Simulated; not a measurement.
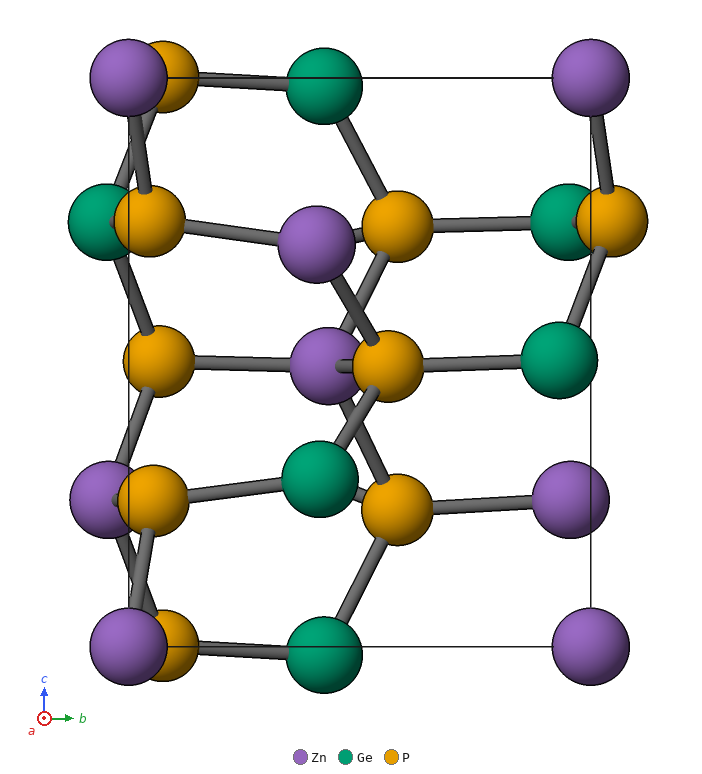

Ball-and-stick model, viewed along the a axis. One simulation cell is outlined, and atoms on its boundary appear in each equivalent place.

Lattice: a = 6.673 Å, b = 6.673 Å, c = 7.778 Å, α = 90.00°, β = 90.00°, γ = 108.70°.

The composition is Zn4Ge4P7.

What is the coordination of P?

Each P has two Zn and two Ge in a distorted tetrahedral arrangement (about 2.3 to 2.4 Å to Zn, 2.3 to 2.4 Å to Ge).

How do the bonded atoms link up through the crystal?

The bonds build a three-dimensional framework.

The structure comes from a structure as deposited in the Crystallography Open Database. Later steps of the study changed the cell or its atoms. The program was used for an electronic-structure calculation on it.

The PBE path search behind this (15 atoms in its input) took 5.2 min on 4 threads of Arm Neoverse V2, with a peak memory of 1.8 GiB. The host was shared, and the program was a development build.
